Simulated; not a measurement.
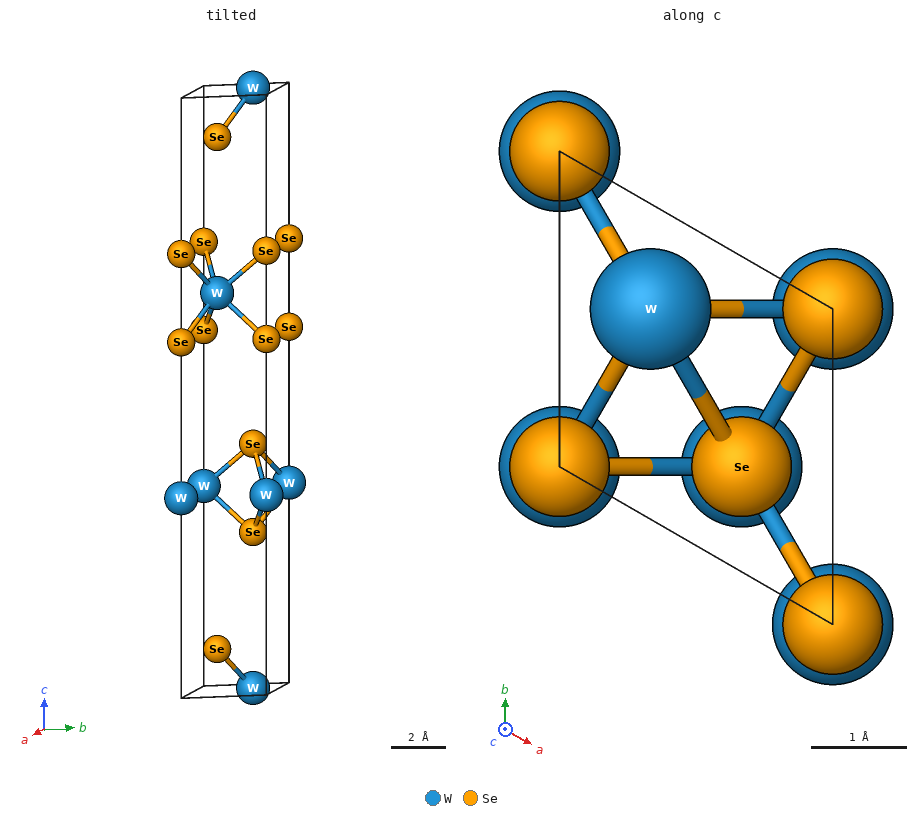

View slightly off an axis and along the c axis, drawn as a ball-and-stick model. Thin lines show the conventional unit cell, with boundary atoms drawn in all their periodic places. Cell: a = 3.321 Å, b = 3.321 Å, c = 22.817 Å, α = 90.00°, β = 90.00°, γ = 120.00°.

Notes on the structure:

- It has the composition WSe2.
- Its lattice is rhombohedral (trigonal R), its space group R3m (No. 160).
- Atoms per cell: 9 (3 W, 6 Se).
- W is linked to six Se in a trigonal prismatic arrangement at about 2.5 Å. Se sits among three W in a trigonal pyramidal arrangement at about 2.5 Å. Some metal-metal contacts may not be counted.
- The contacts within bonding distance build WSe2 layers parallel to (001).

Its origin is a structure listed in the Materials Project, with elements exchanged, so it need not be a known form of the compound. Earlier steps of the study may have refined or changed the cell and positions. The program was used for an electronic-structure calculation on it.

The run behind this (3 atoms in its input, 2 SCF iterations) took 40 s of wall time on one thread of Intel Xeon Platinum 8488C (Sapphire Rapids), with a peak memory of 0.6 GiB. The host was shared, and the program was a development build.
